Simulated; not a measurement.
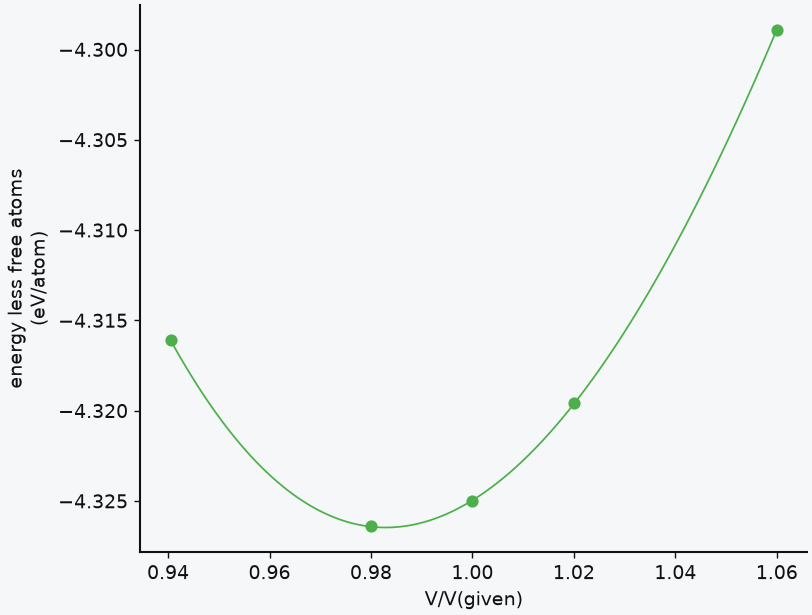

Plotted: energy less free atoms against V/V(given).

How it was computed, with an electronic-structure code: periodic Kohn-Sham DFT of a crystal at fixed atoms, scaled to the stated factor times the given cell; pressure positive in compression, energy less spherical unpolarised free atoms. Level: PBE.

For which of these solids was it computed?
A. As, Im-3m (No. 229), 19.1 Å³/atom
B. Mo, Fm-3m (No. 225), 16.4 Å³/atom
C. SbAs, R-3m (No. 166), 25.3 Å³/atom

C, SbAs: energy less free atoms from −4.3264 eV/atom to −4.2989 eV/atom, V0 24.91 Å³/atom, B0 66.1 GPa. The others give: Mo, energy less free atoms from −10.5114 eV/atom to −10.4435 eV/atom, V0 16.04 Å³/atom, B0 237 GPa; As, energy less free atoms from −4.2258 eV/atom to −4.2178 eV/atom, V0 19.11 Å³/atom, B0 78.9 GPa.

For SbAs, limits of the calculation: no spin-orbit coupling on heavy atoms; the atomic fractions, and in a volume scan the shape, are frozen while scaling, which makes layered, chain and framework solids too stiff.

Run times: 15 timed runs behind this needed 8.2 to 70 s of wall time each (median 11 s), on one thread (processor not recorded). The program was a development build.
